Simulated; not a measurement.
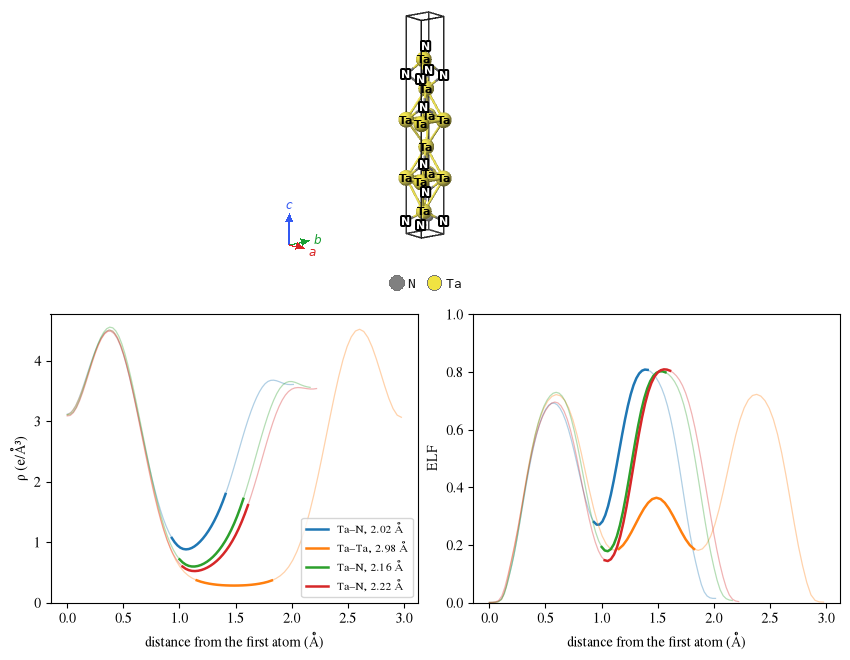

TaN (interface cell). Valence pseudo-density and ELF along straight lines between neighbouring atoms. Thin, pale parts lie inside the atomic spheres. The structure is drawn too.

Theory: DFT PBE, scalar-relativistic, plane waves, PAW.

Core electrons are frozen (PAW), and the valence fields are smoothed inside the atomic spheres.

Input

```
crystal:
  lattice:
    - [3.1234812574, 0.0, 0.0]
    - [-1.5617406287, 2.7050141172, 0.0]
    - [0.0, 0.0, 18.2167682175]
  atoms:
    - { symbol: "N", position: [0.0, 0.0, 0.059403417] }
    - { symbol: Ta, position: [0.0, 0.0, 0.2554463648] }
    - { symbol: Ta, position: [0.6666666667, 0.3333333333, 0.108769013] }
    - { symbol: "N", position: [0.3333333333, 0.6666666667, 0.1842485723] }
    - { symbol: Ta, position: [0.3333333333, 0.6666666667, 0.3933117433] }
    - { symbol: "N", position: [0.6666666667, 0.3333333333, 0.3276206261] }
    - { symbol: Ta, position: [0.0, 0.0, 0.5233549234] }
    - { symbol: "N", position: [0.0, 0.0, 0.7324180944] }
    - { symbol: "N", position: [0.6666666667, 0.3333333333, 0.5890460406] }
    - { symbol: Ta, position: [0.3333333333, 0.6666666667, 0.6612203019] }
    - { symbol: "N", position: [0.3333333333, 0.6666666667, 0.8572632497] }
    - { symbol: Ta, position: [0.6666666667, 0.3333333333, 0.8078976537] }
basis:
  ecutwfc: 420
kpoints:
  mp_grid: { grid: [21, 21, 6] }
hamiltonian:
  xc: pbe
scf:
  occupations: { method: gaussian, width: 0.1 }
output:
  forces: true
  stress: true
  eigenvalues: true
  write_density: true
  write_potential: true
  elf: true
  volumetric_format: npy
```

Command:

```sh
dft run input.yaml --threads 2 --pin off --max-ram 5120MiB --backend cpu --events-out ev --progress --plain --runs-dir out
```

> Compare the contacts.

Ta–N (2.02 Å): ρ at the midpoint is about 0.91 e/Å³; the ELF peaks at about 0.80 in the valence shell of N, 0.6 Å from its nucleus, and is about 0.30 at the midpoint (no localised pair shows between them).
Ta–Ta (2.98 Å): the density is about 0.28 e/Å³ at the midpoint; the ELF is about 0.35 at the midpoint.
Ta–N (2.16 Å): the density is about 0.61 e/Å³ at the midpoint; the ELF peaks at about 0.80 in the valence shell of N, 0.6 Å from its nucleus, and drops to about 0.20 between the two atoms (no shared electron pair shows on this line).
Ta–N (2.22 Å): the density is about 0.52 e/Å³ at the midpoint; the ELF peaks at about 0.80 in the valence shell of N, 0.7 Å from its nucleus, and is about 0.15 at the midpoint; no localised pair shows between them.

Timing: the PBE single point behind this (12 atoms in its input) took 65 s (wall time) on 2 threads of Intel Xeon Platinum 8488C (Sapphire Rapids), with a peak memory of 1.8 GiB. The host was shared, so the time is rough. The program was a development build.
